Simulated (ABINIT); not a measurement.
System: La2O3, space group P-3m1, 5 atoms in the cell; a = 3.931 Å, c = 6.112 Å (hexagonal axes). Starting point: PBE, PseudoDojo NC SR PBE v0.4.1 standard, no spin polarisation, no spin-orbit coupling, 3×3×2 k mesh, 1687 eV cutoff, fixed occupations (ABINIT). Many-body step: G0W0 with cutoff of the screening (Ha) 7.4, bands in the sums 206, wave-function cutoff in the screening (Ha) 37, frequency treatment Godby-Needs plasmon pole and extrapolar completion of the band sums yes.

In PBE the smallest gap over these k points is 3.94 eV, with direct gaps of 3.98 eV at (0.33, 0.33, 0.00) and 4.47 eV at (0.33, 0.00, 0.50).

### What does G0W0 give?

Over the k points that were corrected, the smallest gap goes from 3.94 eV in PBE ((0.33, 0.00, 0.50) to (0.33, 0.33, 0.00)) to 5.20 eV in G0W0 ((0.33, 0.00, 0.50) to (0.33, 0.33, 0.00)), a change of +1.26 eV (+32 %). Counted from the valence top, the lowest empty level moves by +1.26 eV at (0.33, 0.33, 0.00) and +2.34 eV at (0.33, 0.00, 0.50): a spread of 1.08 eV on a mean of 1.80 eV, so one scissor shift doesn't describe this level. Only one empty level a point was corrected, so a higher one could drop under them. The quasiparticle weight (renormalisation factor) lies between 0.77 and 0.83 for the top filled and first empty levels.

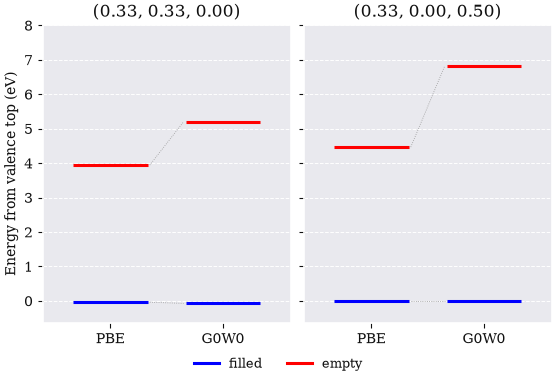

Levels at (0.33, 0.33, 0.00) and (0.33, 0.00, 0.50) in PBE and in G0W0, each set counted from its own valence top. Only the states that were corrected are drawn, so degenerate partners can be missing.

| k point | PBE direct gap (eV) | G0W0 direct gap (eV) |
| --- | --- | --- |
| (0.33, 0.33, 0.00) | 3.98 | 5.27 |
| (0.33, 0.00, 0.50) | 4.47 | 6.81 |

The k mesh is coarse (spacing up to 0.62 Å⁻¹), so the values aren't converged. Bands and screening cutoff are small, so the values aren't converged. The k mesh is coarse for a many-body step. An odd mesh through Γ misses points on the zone boundary, where band edges often lie. Spin-orbit coupling is left out, which matters for La. The cell is a database's computed one. Bands, cutoffs and mesh are finite, so these values aren't at the basis limit.

The ABINIT run behind this (5 atoms in its input) took 13 min of wall time on 4 MPI ranks of Intel Xeon Platinum 8375C (Ice Lake). Command: `mpirun --bind-to none -np 4 abinit run.abi > log 2>&1`. The host was shared with other jobs, which can slow a run.
